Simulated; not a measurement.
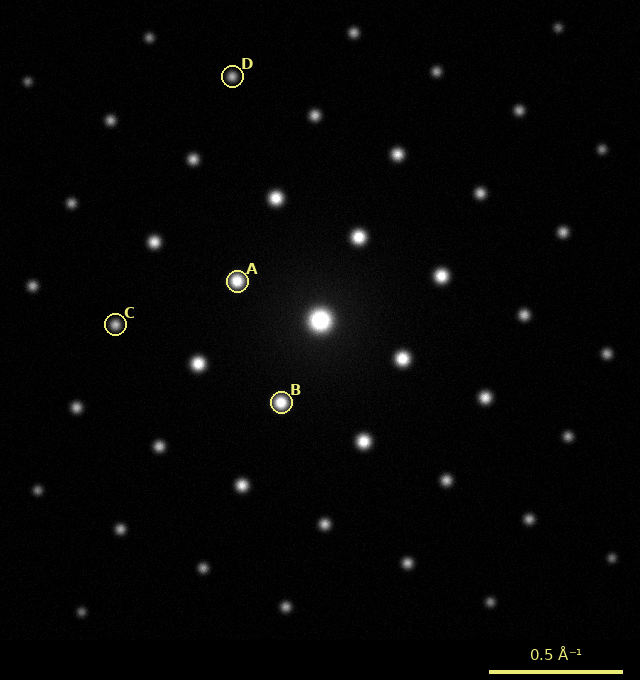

Computed electron diffraction pattern, 200 kV, single scattering only, B = 0.5 Å². The zone axis points towards the electron source and the pattern is seen from the source side.

Th₂TeN₂, space group I4/mmm (No. 139), a = 4.10 Å, c = 13.17 Å. Structure: the end point of a relaxation with DFT, PAW plane waves, r2scan.

Spot A is indexed -1 -1 0 and spot B 1 -1 0.

### Index the other marked spots.

C = 2A + B = -1 -3 0 (d = 1.298 Å). D = 2A − 2B = -4 0 0 (d = 1.026 Å).

### Give [uvw].

The cross product of A and B is parallel to [001]; every spot obeys hu + kv + lw = 0.

### What are the spacings of A and B and the angle between them?

d(A) = 2.902 Å, d(B) = 2.902 Å, and the angle is 90.0°.

Run time: a run of the calculation behind this (5 atoms in its input) took 84 s on 2 threads of Arm Neoverse V1, with a peak memory of 0.69 GiB. The host was shared with other jobs. The program was a development build.
